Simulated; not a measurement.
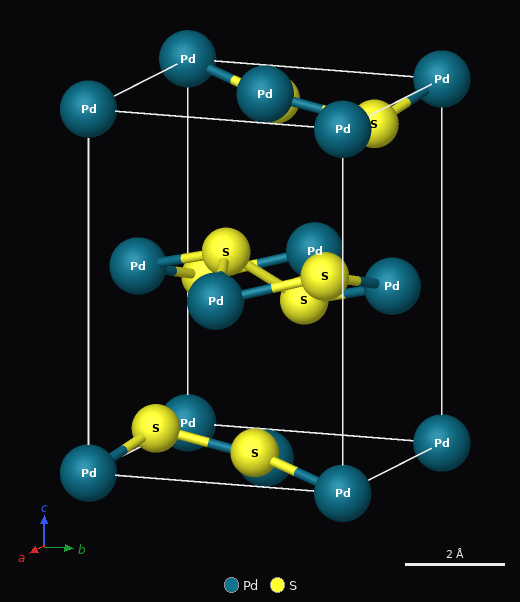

Drawn in the ball-and-stick manner and seen slightly off an axis. The outline marks the conventional unit cell.

Unit-cell dimensions: a = 5.460 Å, b = 5.541 Å, c = 7.531 Å, α = 90.00°, β = 90.00°, γ = 90.00°.

The composition is PdS$_{2}$.

### Identify the space group.

Pbca (No. 61), with Pd on 4a and S on 8c.

### What are the neighbours of S?

Two Pd and one S in a trigonal pyramidal arrangement (about 2.3 Å to Pd, 2.0 Å to S).

### Is the bonded network molecular, chain-like, layered or three-dimensional?

The contacts within bonding distance build PdS2 layers parallel to (001).

Starting structure: a structure as deposited in the Crystallography Open Database. Earlier steps of the study may have refined or changed the cell and positions. The program was used for an electronic-structure calculation on it.

At this level of theory the cell isn't at rest (compressed, at 5 GPa and force components up to 0.6 eV/Å), so its distances can differ from those at equilibrium, the more so the softer the solid.

The r2SCAN single point behind this (12 atoms in its input) took 8 s on 4 threads of Intel Xeon 6975P-C (Granite Rapids), with a peak memory of 1.4 GiB. The host was shared, so the time is rough. The program was a development build.
